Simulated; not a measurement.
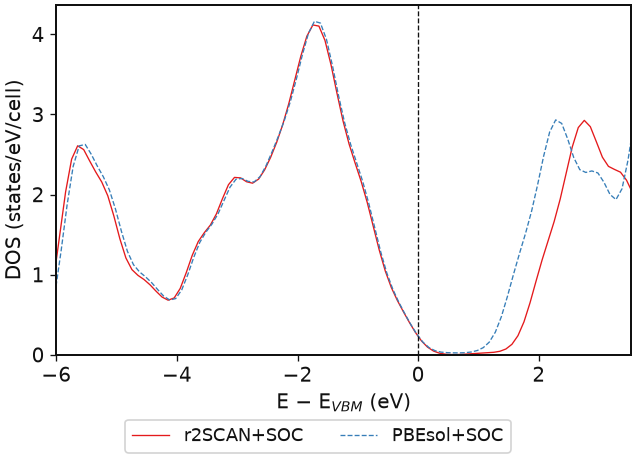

Total densities of states of wurtzite InP, space group P6_3mc, 4 atoms in the cell (a = 4.168 Å, c = 6.840 Å (hexagonal axes)), by two methods on the same cell. The DOS curves are built from the levels of the k mesh with Gaussians 0.55 eV wide, which also blur the band edges; ripples of that width can come from the mesh. Each is counted from its own valence-band top.

### How do the methods compare?

r2SCAN+SOC gives a gap of 1.08 eV and PBEsol+SOC gives a gap of 0.53 eV.

Settings. r2SCAN+SOC: built-in PAW, spin-orbit coupling, no magnetisation, 7×7×4 k mesh, 500 eV cutoff, Fermi-Dirac smearing of 0.05 eV. PBEsol+SOC: built-in PAW, spin-orbit coupling, no magnetisation, 7×7×4 k mesh, 420 eV cutoff, Fermi-Dirac smearing of 0.05 eV.

Gaps are the smallest over all k points computed. The PAW data sets were made with another functional. LDA, GGA and most meta-GGA functionals understate gaps. The usual form of InP is zincblende.

Wall-clock times with 4 atoms in the input: PBEsol band structure with spin-orbit coupling, 63 s; r2SCAN band structure with spin-orbit coupling, 2.9 min. They ran on 2 threads of Arm Neoverse V1. Each time covers all that its run computed. The hosts were shared, so the times are rough. The program was a development build.
